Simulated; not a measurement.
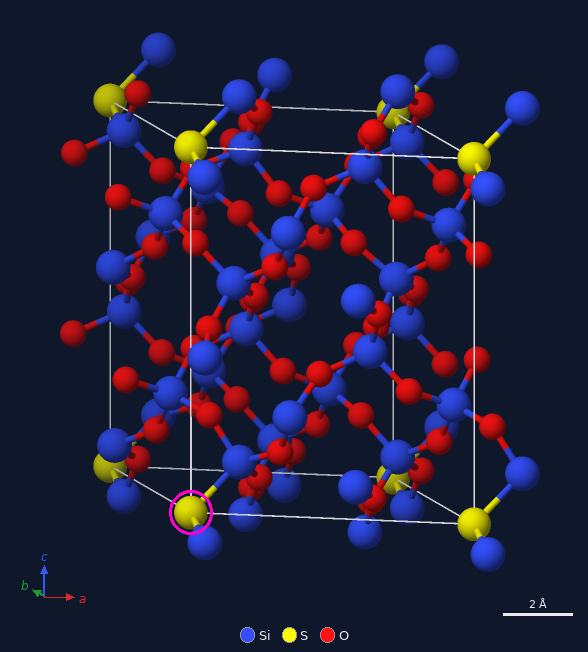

We look at a ball-and-stick model of the crystal slightly off an axis. Lines trace the edges of the simulation cell. The first bonded neighbours in the surrounding cells are also shown.

Pairs joined by sticks: O–Si up to 2.05 Å, S–Si up to 2.51 Å (cut-off distances).

The composition is Si18SO35.

**Which atoms are bonded to O?**

Two Si in a bent arrangement at about 1.6 Å.

**One atom is circled. What is it, and what surrounds it?**

It is the only sulfur atom in the cell, bonded to two Si in a bent arrangement at about 2.1 Å.

**How do the bonded atoms link up through the crystal?**

The bonds build a three-dimensional framework.

The initial geometry was a measured structure from the Crystallography Open Database, repeated into a supercell with a point defect put in. The atoms were relaxed in a fixed cell with the program, DFT, PBE, plane-wave PAW, scalar-relativistic, frozen cores.

Time and hardware: the run behind this (54 atoms in its input) took 2.5 min (wall time) on 4 threads of Intel Xeon 6975P-C (Granite Rapids), with a peak memory of 3.4 GiB. The host was shared, so the time is rough. The program was a development build.
